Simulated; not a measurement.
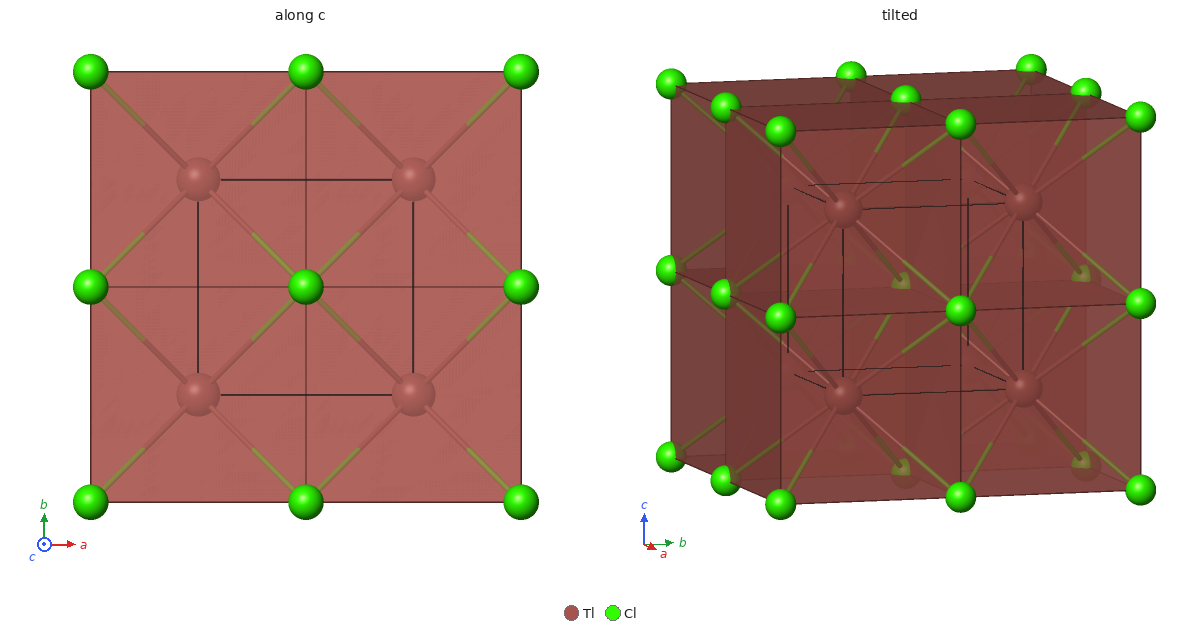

The crystal in a polyhedral representation, seen along the c axis and slightly off an axis. The parallelepiped is the conventional unit cell. Some neighbours outside the box are added.

TlCl, space group Pm-3m (No. 221), a = 3.79 Å, b = 3.79 Å, c = 3.79 Å, α = 90.00°, β = 90.00°, γ = 90.00°.

All computed values are from the program, G0W0 on LDA, plane waves, PAW. Settings: 420 eV cutoff, a 4×4×4 k-point grid, no spin polarisation.

> What is the band gap, if any?

A semiconductor with a GW gap of 3.00 eV on the k-mesh; by the Kohn–Sham levels that the GW step starts from, with a gap of 1.78 eV, direct.

It goes back to a structure as deposited in the Crystallography Open Database. Earlier steps of the study may have refined or changed the cell and positions. The program was used for an electronic-structure calculation on it.

Cost: the run behind this (2 atoms in its input) took 24 s (wall time) on 2 threads of Arm Neoverse V1, with a peak memory of 0.41 GiB. The host was shared, and the program was a development build.
